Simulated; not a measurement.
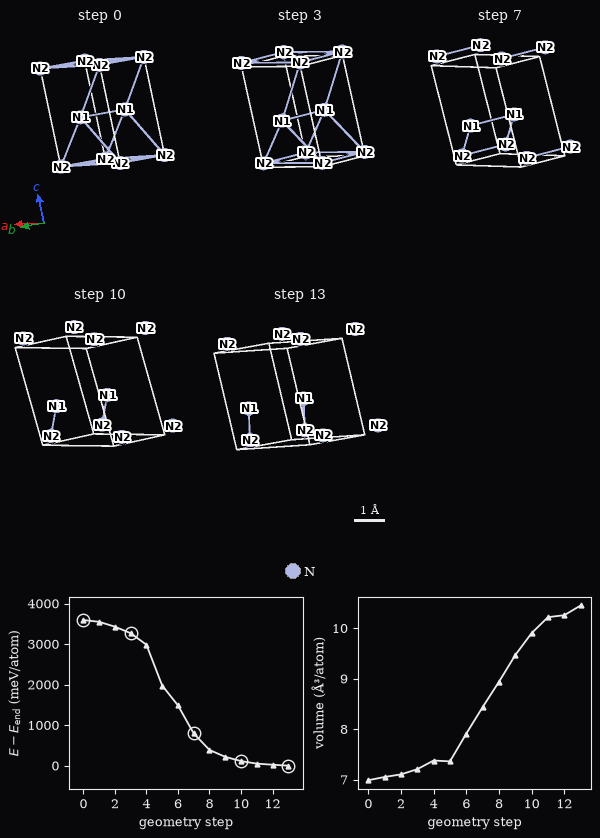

Frames of a relaxation of a crystal of N (set up in P-1), marked on the history of the run. A ball-and-stick model of the cell of the calculation, reduced to other axes, seen from a free direction. Lengths and directions refer to the drawn axes.

Case: all atoms moved at random, sigma 0.05 Å for each component, cell strained at random, sigma 0.03; relaxed back.

Computed with DFT LDA, scalar-relativistic, plane waves, PAW. Settings: plane-wave cutoff 420 eV; k-point mesh 18 × 18 × 18; occupations gaussian; smearing width 0.15 eV; no spin polarisation; cell and atoms relaxed; force threshold 0.01 eV/Å; at most 80 steps.

Describe the path.

The run was cut off at its time limit before it had confirmed the relaxation, so the last structure need not be the relaxed one. The largest moves relative to the cell, 0.77 Å, are those of N1 and N2. N1 goes along [3 −1 −1]. Cell: a 2.121 → 2.613 Å (+23.2 %), b 2.148 → 2.641 Å (+23.0 %), c 3.681 → 3.735 Å (+1.5 %), α 74.2° → 71.1°, β 88.4° → 88.5°, γ 60.8° → 60.3°. Volume +49.5 %. Among the contacts that change: N1–N2 2.135 → 3.709 Å, N1–N2 (another image) 2.064 → 1.092 Å, N1–N2 (another image) 2.106 → 2.790 Å, N1–N1 2.148 → 2.641 Å. The space group stays P-1 (No. 2). After 13 geometry steps the energy has fallen by 3593 meV per atom. The largest force component goes from 0.36 to 0.15 eV/Å. The pressure goes from 1.74 to −1.70 GPa. Cost: 5.6 min on 1 thread of Arm Neoverse V2, with other jobs on the host, peak memory 0.76 GiB. From step 0 to 3: N atoms move most (0.10 Å), volume +3.1 %, energy −324 meV per atom. From step 3 to 7: N atoms move most (0.35 Å), volume +17.0 %, energy −2473 meV per atom. From step 7 to 10: N atoms move most (0.10 Å), volume +17.4 %, energy −682 meV per atom. From step 10 to 13: N atoms move most (0.25 Å), volume +5.5 %, energy −113 meV per atom.

```csv
step,"E − E(0), meV/atom","largest force component, eV/Å","pressure, GPa","volume, Å³/atom"
0,0.00,0.3648,1.74,6.989
1,-43.43,0.6737,-1.05,7.053
2,-164.10,1.4975,-3.28,7.104
3,-324.49,2.1503,-6.77,7.208
4,-608.99,3.0315,-12.11,7.379
5,-1616.30,4.9587,12.17,7.362
6,-2105.71,6.6841,10.42,7.912
7,-2797.96,5.9804,19.44,8.436
8,-3205.21,0.8746,27.32,8.939
9,-3375.71,0.5225,19.00,9.468
10,-3479.97,0.3407,6.89,9.903
11,-3543.38,0.2563,3.61,10.219
12,-3569.96,0.1104,3.11,10.258
13,-3593.39,0.1460,-1.70,10.450
```
